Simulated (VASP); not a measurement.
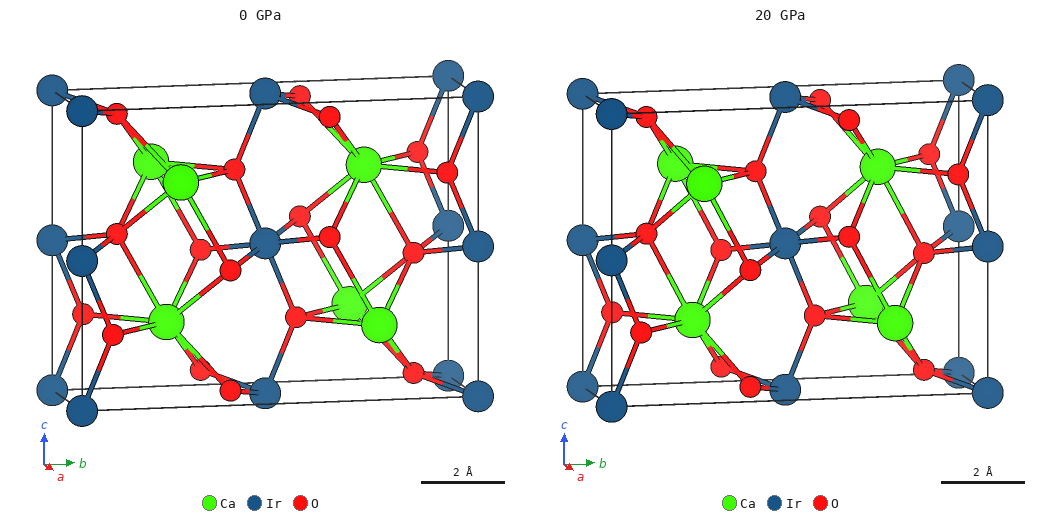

CaIrO₃, space group Cmcm (No. 63), relaxed (cell and atoms) under a series of hydrostatic pressures; the conventional cell is drawn at the lowest and the highest, to one scale (sticks follow a distance rule). The start was a measured structure from the Crystallography Open Database.

Alike in all runs: VASP 6.6.1; functional PBE; VASP's PAW PBE potentials, release 64 (Ir, Ca_sv, O); cutoff 600 eV; k mesh 7 × 7 × 3 on the run's cell of 10 atoms; occupations fermi-dirac, width 0.05 eV; no spin polarisation; no spin-orbit coupling.

| pressure (GPa) | volume (Å³/atom) | a (Å) | b (Å) | c (Å) |
| --- | --- | --- | --- | --- |
| 0.0 | 11.656 | 3.218 | 9.845 | 7.359 |
| 2.0 | 11.508 | 3.207 | 9.785 | 7.335 |
| 5.0 | ? | ? | ? | ? |
| 10.0 | 11.018 | 3.170 | 9.574 | 7.261 |
| 20.1 | 10.527 | 3.132 | 9.354 | 7.187 |

Question: Fit a third-order Birch-Murnaghan equation to the rows given and use it to fill in the volume that is left out.

Answer: The fit gives V0 = 11.65 Å³/atom, B0 = 156 GPa and B0′ = 4.7, which puts the volume at 5.0 GPa at 11.31 Å³/atom. The run gave volume 11.308 Å³/atom; a 3.191 Å; b 9.700 Å; c 7.306 Å.

Question: Which axis yields most up to 20 GPa?

Answer: The b axis: a −2.7 %, b −5.0 %, c −2.3 %, against −9.7 % in volume.

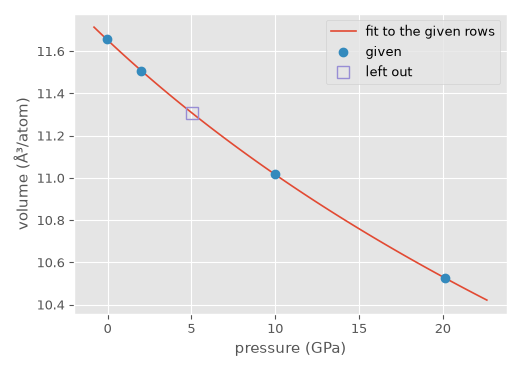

Volume against pressure, with the fit. The structure was kept in its own symmetry, so a change to another phase within this range wouldn't be seen.

Run times: 5 timed runs behind this (PBE cell relaxation; inputs of 10 atoms) needed 18 to 31 min of wall time each (median 21 min), on one MPI rank of Intel Xeon 6975P-C (Granite Rapids). Launch command: `mpirun -np 1 vasp_std > vasp.out`. The hosts were shared with other jobs.
